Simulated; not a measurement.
# Run report: Al$_{6}$AsN$_{5}$, single-point calculation

Al$_{6}$AsN$_{5}$ (Cm, 12 atoms in the cell), computed with DFT PBE, scalar-relativistic, plane waves, PAW, no spin polarisation.

The structure derives from a Materials Project entry. It belongs to a series of runs on one base structure; here: band edges sought over the zone.

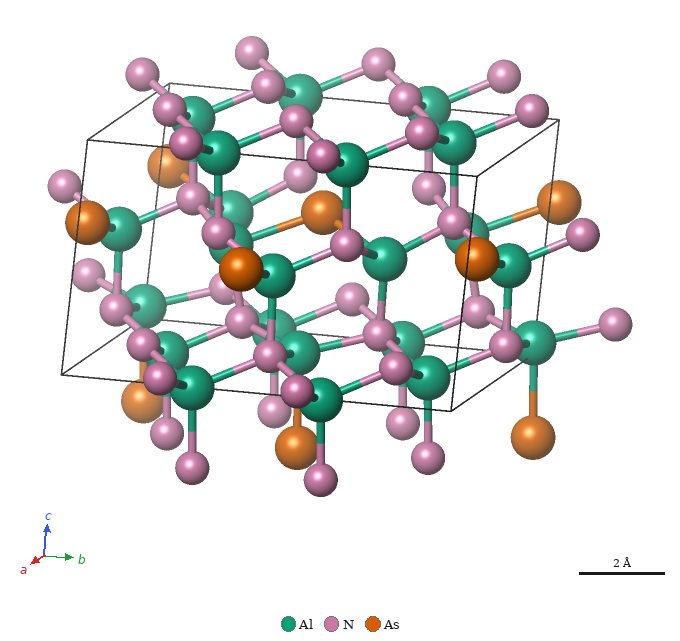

*The input geometry (ball-and-stick view of the cell 2 times as large as that of the calculation, set on its symmetry axes, seen slightly off an axis; bonded neighbours outside the cell are drawn too).*

Near neighbours in the crystal (not all of them lie inside the picture): Al has 4 N at 1.94 to 2.01 Å; Al has 1 As at 2.30 to 2.32 Å and 3 N at 1.89 to 1.98 Å; N has 4 Al at 1.89 to 2.01 Å; As has 4 Al at 2.30 to 2.32 Å.

Input:
```yaml
crystal:
  lattice:
    - [-2.3239921153, -2.3239921153, 4.5709974021]
    - [2.3163483003, -4.6403404156, 2.285498701]
    - [2.3118095859, 2.3118095859, 4.5588148727]
  atoms:
    - { symbol: Al, position: [0.3373988201, 0.3295464342, -0.0040537413] }
    - { symbol: Al, position: [0.6669452543, 0.6704535658, -0.0040537413] }
    - { symbol: Al, position: [-0.0076953061, 1.0, 0.0521847948] }
    - { symbol: Al, position: [0.5523466812, 1.0, 0.4866527664] }
    - { symbol: Al, position: [0.7779563511, 0.3949108983, 0.4857903354] }
    - { symbol: Al, position: [0.1728672493, 0.6050891017, 0.4857903354] }
    - { symbol: "N", position: [0.6303563526, 0.0, 0.1261543163] }
    - { symbol: "N", position: [0.9492738609, 0.3525900644, 0.1253943686] }
    - { symbol: "N", position: [0.3018639253, 0.6474099356, 0.1253943686] }
    - { symbol: "N", position: [0.7884332707, 0.6701196639, 0.6262918615] }
    - { symbol: As, position: [0.1217006061, 0.0, 0.6181624741] }
    - { symbol: "N", position: [0.4585529346, 0.3298803361, 0.6262918615] }
basis:
  ecutwfc: 420
kpoints:
  mp_grid: { grid: [6, 6, 6] }
  band_path: { path: [VBM, CBM], npoints: 2 }
hamiltonian:
  xc: pbe
scf:
  occupations: { method: gaussian, width: 0.02 }
output:
  forces: true
  stress: true
  eigenvalues: true
checkpoint:
  read: start.run
  write: ck
  compress: false
  write_wavefunctions: false
  write_every: 100000
```

Run on 2 threads of Intel Xeon (Granite Rapids), 32 GiB of memory available, shared host.

Run as:
```bash
dft run input.yaml --threads 2 --pin off --max-ram 5120MiB --backend cpu --events-out ev --progress --plain --runs-dir out
```

What the program printed:
```
Engine: dft, x86_64-unknown-linux-gnu
Pseudopotentials: kind: paw
Pseudopotential: Al, paw, valence charge 3, recommended cutoff 420 eV (normal), Al.paw
Pseudopotential: N, paw, valence charge 5, recommended cutoff 420 eV (normal), N.paw
Pseudopotential: As, paw, valence charge 15, recommended cutoff 420 eV (normal), As.paw
Functional definition: PBE
  parameter kappa = 0.804
  parameter beta = 0.06672455060314922
  exchange = pbe_x(kappa = kappa, mu = beta*pi^2/3)
  correlation = pbe_c(beta = beta)
Crystal: 12 atoms, lattice volume = 147.217 Å³
Basis set: ecut = 420 eV, 2911 PW (Γ), exchange–correlation on 80×80×80 points (8 copies of the dense FFT grid, shifted against one another)
Bands: 41, of which v1, the nominal top of the filled ones, is band 29 counted from 1 (28 counted from 0)
Symmetry: 2 space group operations
Space group: Cm (ITA 8), of the structure as read, at distance tolerance 5.3e-5 Å
k-points: 68 of 216 (time reversal used)
Non-local potential: Al, projectors of the file, l = 0: 2, l = 1: 2, l = 2: 1
Non-local potential: N, projectors of the file, l = 0: 2, l = 1: 2, l = 2: 1
Non-local potential: As, projectors of the file, l = 0: 2, l = 1: 2, l = 2: 3, l = 3: 1
PAW form: soft (Blöchl's): semilocal exchange-correlation on the pseudo side does not see the compensation charge
PAW one-centre angular grid: Al, 110 points (default); XC on 64 Gauss nodes
PAW one-centre angular grid: N, 110 points (default); XC on 64 Gauss nodes
PAW one-centre angular grid: As, 590 points (default); XC on 64 Gauss nodes
Initial density: read from a saved state, or passed on in memory by an earlier SCF of this step, an earlier step, the calling program or the single point that the run made first
Initial wavefunctions: pseudopotential atomic-orbital guess
Functional: x = pbe(κ = 0.804, μ = 0.2195149727645171), c = pbe(β = 0.06672455060314922)
iter 1 solved again at ethr=1.41e-7 eV; its pass at ethr=3.10e-3 eV (dr2=8.17e-5 eV) is discarded
SCF iter   1: F=—  HF=-10013.154580 eV  |F-HF|=—  |Δ(HF+E_count)|=         —  Δρ=1.60e-6  dr2=3.09e-9  ethr=1.41e-7  ⟨swp⟩=3.9  Hψ=20610  notcnv=0
eigensolver tolerance schedule: the retry pair's looser diagonalisation over-reported the residual by 26435.49 of it (diagonalisation noise at an unbounded share of the residual, at the tolerance the schedule requests for it); recorded, not acted on — ethr = c·dr2/N_el stays at c = 1.0e-1
preconditioner: auto → Resta (q_TF=auto, 2.336 Å⁻¹)  ε∞=4.3  [insulator: Δε(μ)=1.235 eV  Ē_g=11.704 eV  σ=0.020 eV  W_gap=1.00  n_scr=26 (ndim 8)  ℏωp=21.2 eV  f_vac=0.000  D(μ)=0.00/eV (n_scr^D=0)  ε∞_Penn≈4.3]
SCF iter   2: F=-10013.154580 eV  HF=-10013.154580 eV  |F-HF|=1.72e-9  |Δ(HF+E_count)|=   1.40e-7  Δρ=1.37e-6  dr2=2.27e-9  ethr=5.33e-12  ⟨swp⟩=8.0  Hψ=10988  notcnv=0
SCF 1 converged in 2 iterations: F = -10013.154580 eV  dr2 = 2.27e-9
  greatest PAW one-centre occupation: 0.999 electrons in one spin orbital (limit 2), on the As atom at site 10 (counted from 0), in its partial waves of l = 2
NSCF: frozen V_eff on 68 k-points
NSCF: frozen V_eff on 68 k-points
NSCF: frozen V_eff on 68 k-points
NSCF: frozen V_eff on 33 k-points
NSCF: frozen V_eff on 13 k-points
NSCF: frozen V_eff on 5 k-points
NSCF: frozen V_eff on 5 k-points
NSCF: frozen V_eff on 5 k-points
NSCF: frozen V_eff on 3 k-points
SCF converged after 2 iterations
Free energy (F): -10013.154580 eV
Harris-Foulkes:  -10013.154580 eV  (|F-HF|=1.72e-9)
Internal energy: -10013.154580 eV  (E = F + TS)
E sigma→0 (E₀):  -10013.154580 eV
Fermi energy:    8.743414 eV
--- Per-component energies (eV) ---
  E_band       = -159.767985
  E_kinetic    = 914.162860
  E_local      = -3238.131173  (includes V_loc(G=0)·N_el)
  E_nonlocal   = -385.267157
  E_hartree    = 1540.148709
  E_xc         = -626.523369
  E_vxc        = -646.037906  (∫ρ·V_xc dr)
  E_paw        = -5275.739908  (= ΣΔE_a)
  E_vpaw       = 115.209050  (= ΣTr[D̂ρ^β])
  E_aug_tail   = 0.000489  (compensation charges beyond the density's cutoff)
  E_ewald      = -2941.805032
  E_smearing   = -0.000000  (= −TS)
  E_closure    = -0.000000  (closes the sum)
  Σ components = -10013.154580   (vs F -10013.154580, Δ=0.00e0)
--- Forces (eV/Å), atoms counted from 1 ---
  atom   1  Al     0.00003662    -0.00062755     0.00106876
  atom   2  Al    -0.00062755     0.00003662     0.00106876
  atom   3  Al    -0.00022072    -0.00022072    -0.00291206
  atom   4  Al     0.00296867     0.00296867    -0.00427279
  atom   5  Al    -0.00083462     0.00610620     0.00927455
  atom   6  Al     0.00610620    -0.00083462     0.00927455
  atom   7  N     -0.00449626    -0.00449626    -0.00152864
  atom   8  N      0.01028985     0.00012598     0.00391097
  atom   9  N      0.00012598     0.01028985     0.00391097
  atom  10  N     -0.00558316    -0.00252264    -0.00323430
  atom  11  As    -0.00525067    -0.00525067    -0.01333274
  atom  12  N     -0.00252264    -0.00558316    -0.00323430
  max |Σ_I F_I| component: 8.30e-6 eV/Å
--- Stress (GPa, compression-positive) ---
       -0.000717       0.027391      -0.021712
        0.027391      -0.000717      -0.021712
       -0.021727      -0.021727      -0.092622
  P = ⅓ Tr σ = -0.0314 GPa (-0.314 kbar)
--- Band table (eV; the first three rows and the last of 68) ---
  k-point 0: bands = ["-25.4014", "-25.4010", "-25.3912", "-25.3850", "-25.3719", "-7.7053", "-6.1689", "-6.0222", "-5.6940", "-5.6892", "-1.9616", "1.0722", "2.0034", "2.3682", "2.5340", "2.5676", "3.0730", "3.3656", "3.7107", "4.0028", "4.8593", "5.1260", "5.2129", "5.6567", "6.0801", "6.2050", "7.4121", "7.4232", "7.9698", "9.7654", "11.9024", "11.9818", "12.5261", "12.6218", "12.8729", "14.8795", "14.9336", "15.4705", "15.8211", "15.8391", "16.4074"]
  k-point 1: bands = ["-25.4014", "-25.4010", "-25.3912", "-25.3850", "-25.3719", "-7.6236", "-6.2979", "-6.0211", "-5.6949", "-5.6884", "-2.0153", "1.3940", "2.0985", "2.2490", "2.3931", "2.5887", "3.3623", "3.4425", "3.6787", "3.6814", "4.8252", "5.2518", "5.3320", "5.4258", "6.0984", "6.2153", "7.1669", "7.4434", "7.6773", "10.2691", "12.0738", "12.0956", "12.4857", "12.5050", "12.7426", "14.9258", "15.0768", "15.4645", "15.7182", "15.9471", "16.3602"]
  k-point 2: bands = ["-25.4013", "-25.4010", "-25.3912", "-25.3850", "-25.3719", "-7.3915", "-6.6217", "-6.0190", "-5.6969", "-5.6866", "-2.1005", "2.0246", "2.1484", "2.2696", "2.4983", "2.5984", "3.1216", "3.3781", "3.6800", "3.9566", "4.7095", "4.7588", "5.2521", "5.4968", "6.1221", "6.2446", "6.7670", "7.4705", "7.4957", "11.0481", "11.8271", "12.0869", "12.5812", "12.7829", "12.8479", "14.6913", "15.2076", "15.3075", "15.6172", "16.1554", "16.3046"]
  k-point 67: bands = ["-25.4013", "-25.4010", "-25.3912", "-25.3850", "-25.3719", "-6.9414", "-6.6631", "-6.2742", "-5.9221", "-5.7467", "-2.4072", "1.9967", "2.3079", "2.3904", "2.5709", "2.9282", "3.3261", "3.4035", "3.8224", "4.6702", "4.8395", "4.9522", "5.1916", "5.4379", "5.6159", "5.9509", "6.7028", "7.2627", "7.4207", "10.8931", "11.4618", "11.7654", "12.6608", "12.9673", "13.7194", "14.6104", "14.7490", "15.0273", "15.1482", "15.6308", "16.1578"]
```

Summary:

| quantity | value |
| --- | --- |
| outcome | converged |
| space group (tolerance 0.01 Å) | Cm (8) |
| electrons treated | 58 |
| free energy | −10013.1546 eV |
| Fermi energy | 8.743 eV |
| gap on the k-point mesh | 1.24 eV |
| gap on the band path | 1.24 eV |
| pressure | −0.03 GPa |
| largest force (length of the vector) | 0.015 eV/Å |
| wall time | 25 s (CPU time 49 s) |
| peak memory | 0.65 GiB |
